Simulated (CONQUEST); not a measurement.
**Run report: LiH, geometry relaxation (part 3 of 3)**

Continued. System: LiH (Cm, 4 atoms in the cell). Method: Kohn-Sham DFT of a periodic cell, BLYP, PseudoDojo NC PBE, no spin polarisation (CONQUEST 1.3); 6×6×4 k-mesh, methfessel-paxton of 0.05 eV. The structure derives from an entry of the Crystallography Open Database. It belongs to a series of runs on one base structure; here: atoms moved at random by about 0.02 A.

Geometry of the input (Å; fractional positions):
```
2.8804  0.0000  0.0000
0.0000  2.8804  0.0000
0.0000  0.0000  4.0735
Li 0.0028  0.9955  0.9983
Li 0.5028  0.4955  0.4983
H  0.4963  0.5057  0.9964
H  0.9963  0.0057  0.4964
```

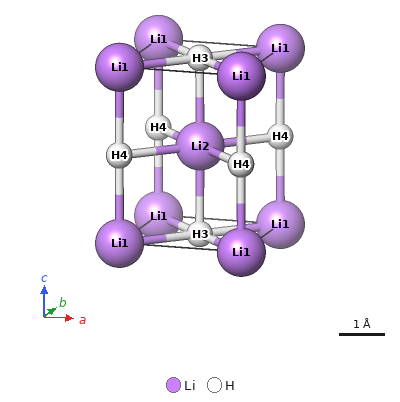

The starting structure (ball-and-stick view of the cell of the calculation, seen slightly off an axis; atoms are numbered from 1 in the order of the input).

Results in brief:

- outcome: converged
- space group (tolerance 0.01 Å): Cm (8) → Fm-3m (225)
- electrons treated: 8
- free energy: −425.1910 eV
- Fermi energy: −9.891 eV
- gap on the k-point mesh: 3.45 eV
- pressure: 0.00 GPa
- final volume: 33.08 Å³
- largest force (length of the vector) at the end: 0.007 eV/Å
- final cell: a = 2.860 Å, b = 2.860 Å, c = 4.044 Å, α = 90.00°, β = 90.00°, γ = 90.00°
- hardware: 1 thread of Intel Xeon @ 2.60GHz (Ice Lake), 24 GiB of memory available, shared host

Further notes kept with the run: read_and_write: Functional in input file differs to pseudopotential but proceeding: -106131 101; full_cg_run:: Maximum force below threshold; consider only optimising cell. Points of doubt noted for this run: potential of other functional.
